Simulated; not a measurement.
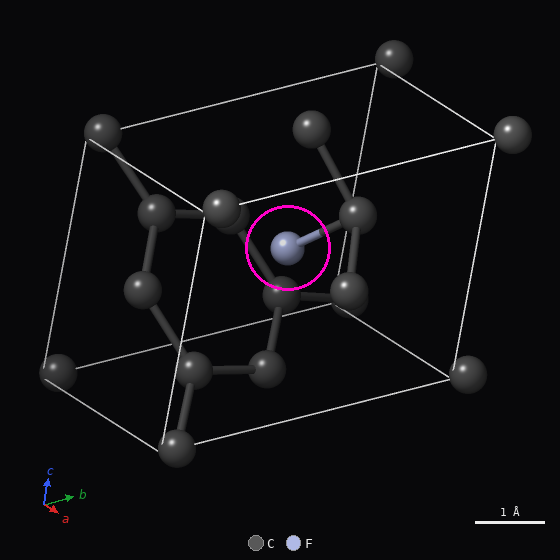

The figure gives a ball-and-stick picture of the atoms, viewed slightly off an axis. The edges of the supercell are marked. The host is C, in a cell of 8 sites, and the cell is neutral. A ring marks the defect's site.

Identify the point defect.

Answer. An interstitial fluorine atom. It is bonded to one C at about 1.4 Å.

Setup: DFT PBE+D3(BJ), scalar-relativistic, plane waves, PAW; plane waves up to 420 eV, k-grid 4×4×4, Gaussian smearing of 0.01 eV, collinear spins.

Is there a net moment in the defective cell?

Answer. No net moment in this solution; with an odd number of electrons that comes from partly filled bands.

The atoms were relaxed in the host's cell with DFT PBE+D3(BJ), scalar-relativistic, plane waves, PAW.

Run time: the PBE+D3(BJ) relaxation behind this (9 atoms in its input) took 64 s of wall time on 4 threads of Arm Neoverse V2, with a peak memory of 0.4 GiB. The machine was shared, and the program was a development build.
